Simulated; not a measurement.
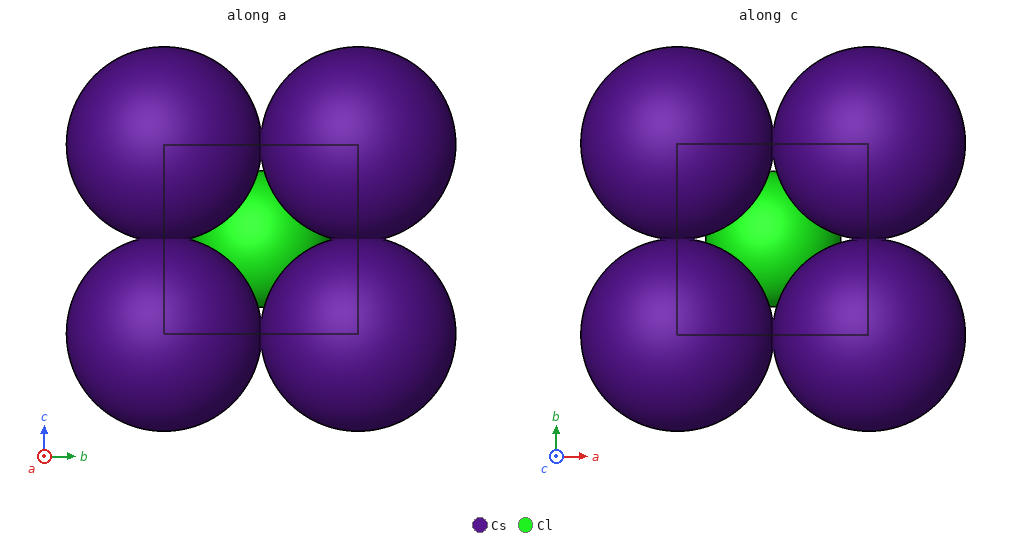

Space-filling model, viewed along the a axis and along the c axis. Lines trace the edges of the simulation cell.

Input deck:
```yaml
crystal:
  lattice:
    - [4.123, 0.0, 0.0]
    - [0.0, 4.123, 0.0]
    - [0.0, 0.0, 4.019925]
  atoms:
    - { symbol: Cs, position: [0.0, 0.0, 0.0] }
    - { symbol: Cl, position: [0.5, 0.5, 0.5] }
basis:
  ecutwfc: 420
kpoints:
  mp_grid: { grid: [6, 6, 6] }
hamiltonian:
  xc: pbe
scf:
  occupations: { method: gaussian, width: 0.05 }
output:
  forces: true
  stress: true
  eigenvalues: true
  write_density: true
  write_potential: true
  elf: true
  volumetric_format: npy
```
Run as:
```sh
dft run input.yaml --threads 1 --pin off --max-ram 2560MiB --backend cpu --events-out ev --progress --plain --runs-dir out
```

Method used: DFT PBE, scalar-relativistic, plane waves, PAW. It ran with an energy cutoff of 420 eV, 6×6×6 k-mesh, Gaussian smearing of 0.05 eV, no spin polarisation.

Q: What is the electronic character?

A: An insulator at this level, with a gap of 5.29 eV on the k-mesh (the true edges may lie between mesh points, so the gap can be somewhat smaller).

Q: What is the pressure at this volume?

A: The computed pressure is 1.5 GPa (compressed: it would expand).

Origin of the cell: a structure as deposited in the Crystallography Open Database. The cell was then strained or its atoms displaced on purpose. It went into a calculation with the program.

Time and hardware: the PBE single point behind this (2 atoms in its input) took 2.9 s of wall time on one thread of Arm Neoverse V1, with a peak memory of 0.33 GiB. The host was shared, so the time is rough. The program was a development build.
